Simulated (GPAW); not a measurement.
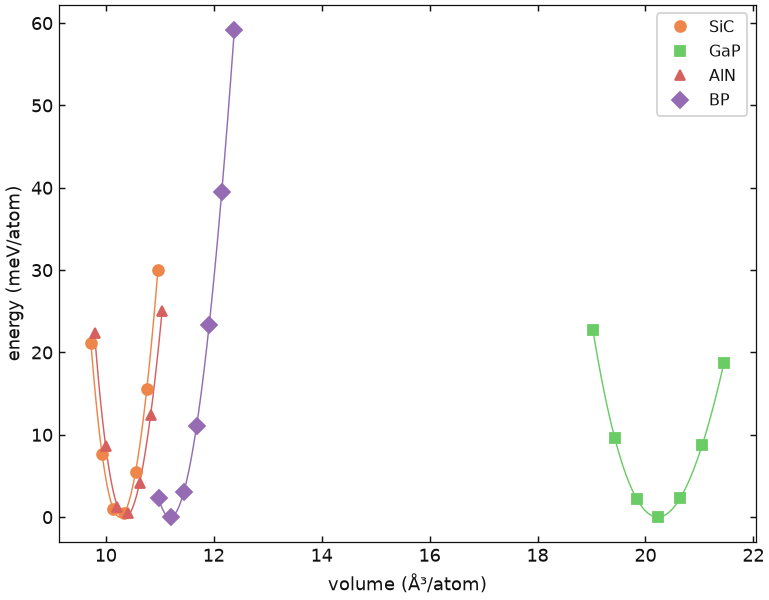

The plot gives the computed energy against volume, with one curve for each compound, for AlN, BP, GaP and SiC (all in space group F-43m (No. 216)).

How it was computed, with GPAW 26.7.0: PAW DFT in plane waves, on a grid or in atomic orbitals, no spin polarisation; energies at scaled volumes of the given cell, shape and fractions fixed, counted from the fit's minimum, third-order Birch-Murnaghan fit. Level: revPBE with D4.

```json
{"setting": "occupations", "value": "Fermi–Dirac"}
{"setting": "smearing width", "value": "0.05 eV"}
{"setting": "potentials", "value": "GPAW PAW data sets (gpaw data 1.2.1)"}
```

Settings that differ: SiC: wave cutoff 800 eV, k mesh 10×10×10; GaP: wave cutoff 600 eV, k mesh 8×8×8; AlN: wave cutoff 800 eV, k mesh 10×10×10; BP: wave cutoff 800 eV, k mesh 10×10×10.

Q: Order the curves by fitted equilibrium volume, smallest first.

A: SiC 10.259, AlN 10.359, BP 11.192, GaP 20.230 Å³/atom.

Q: Order the curves by fitted bulk modulus, smallest first.

A: GaP 90.5, BP 177.4, AlN 203.9, SiC 221.8 GPa.

The computed values:

SiC:
```json
{"volume (Å³/atom)": "9.73", "energy (meV/atom)": "21.15"}
{"volume (Å³/atom)": "9.93", "energy (meV/atom)": "7.66"}
{"volume (Å³/atom)": "10.14", "energy (meV/atom)": "0.98"}
{"volume (Å³/atom)": "10.35", "energy (meV/atom)": "0.52"}
{"volume (Å³/atom)": "10.55", "energy (meV/atom)": "5.52"}
{"volume (Å³/atom)": "10.76", "energy (meV/atom)": "15.53"}
{"volume (Å³/atom)": "10.97", "energy (meV/atom)": "30.01"}
```

GaP:
```json
{"volume (Å³/atom)": "19.03", "energy (meV/atom)": "22.75"}
{"volume (Å³/atom)": "19.43", "energy (meV/atom)": "9.64"}
{"volume (Å³/atom)": "19.84", "energy (meV/atom)": "2.26"}
{"volume (Å³/atom)": "20.24", "energy (meV/atom)": "-0.01"}
{"volume (Å³/atom)": "20.65", "energy (meV/atom)": "2.32"}
{"volume (Å³/atom)": "21.05", "energy (meV/atom)": "8.71"}
{"volume (Å³/atom)": "21.45", "energy (meV/atom)": "18.73"}
```

AlN:
```json
{"volume (Å³/atom)": "9.79", "energy (meV/atom)": "22.31"}
{"volume (Å³/atom)": "10.00", "energy (meV/atom)": "8.60"}
{"volume (Å³/atom)": "10.21", "energy (meV/atom)": "1.18"}
{"volume (Å³/atom)": "10.42", "energy (meV/atom)": "0.45"}
{"volume (Å³/atom)": "10.63", "energy (meV/atom)": "4.12"}
{"volume (Å³/atom)": "10.83", "energy (meV/atom)": "12.46"}
{"volume (Å³/atom)": "11.04", "energy (meV/atom)": "24.98"}
```

BP:
```json
{"volume (Å³/atom)": "10.98", "energy (meV/atom)": "2.29"}
{"volume (Å³/atom)": "11.21", "energy (meV/atom)": "0.02"}
{"volume (Å³/atom)": "11.45", "energy (meV/atom)": "3.11"}
{"volume (Å³/atom)": "11.68", "energy (meV/atom)": "11.03"}
{"volume (Å³/atom)": "11.92", "energy (meV/atom)": "23.28"}
{"volume (Å³/atom)": "12.15", "energy (meV/atom)": "39.47"}
{"volume (Å³/atom)": "12.38", "energy (meV/atom)": "59.19"}
```

Cost: 4 timed runs behind this (revPBE+D4 equation of state; inputs of 2 atoms) took 37 s to 1.9 min of wall time each, on one thread of various AMD EPYC, Arm Neoverse and Intel Xeon processors. The hosts were shared with other jobs, which can slow a run.
